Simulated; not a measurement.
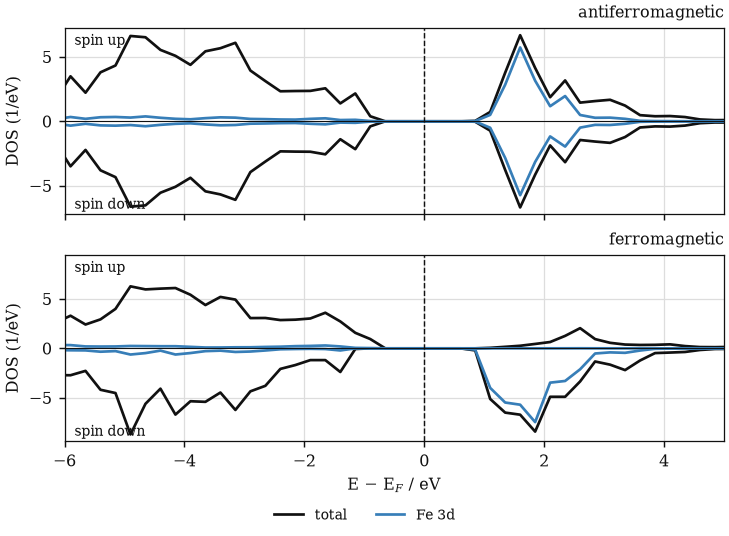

Spin-resolved densities of states of FeAgO$_{2}$, space group R-3m, 8 atoms in the cell, in two magnetic states on the same cell (spin down negative; each from its own Fermi level). Method: DFT with r2SCAN, PAW plane waves, Ueff = 3.78 eV on Fe d, spin-polarised, 7×4×7 k mesh, 500 eV cutoff, Gaussian smearing of 0.27 eV.

Question: How does the magnetic order change the electronic structure?

Answer: Antiferromagnetic: net moment 0.0 μB, local moments 9.2 μB in all, gap 1.63 eV; ferromagnetic: net moment 10.0 μB, local moments 10.0 μB in all, gap 1.49 eV.

Question: Which of these states is lowest in energy?

Answer: The two lowest lie within 3 meV an atom, the ferromagnetic one lower, which is too close to call at this level.

Cost: of two timed runs behind this (inputs of 8 atoms), the shorter took 3.5 min of wall time and the longer 4 min, on one thread (processor not recorded). The program was a development build.
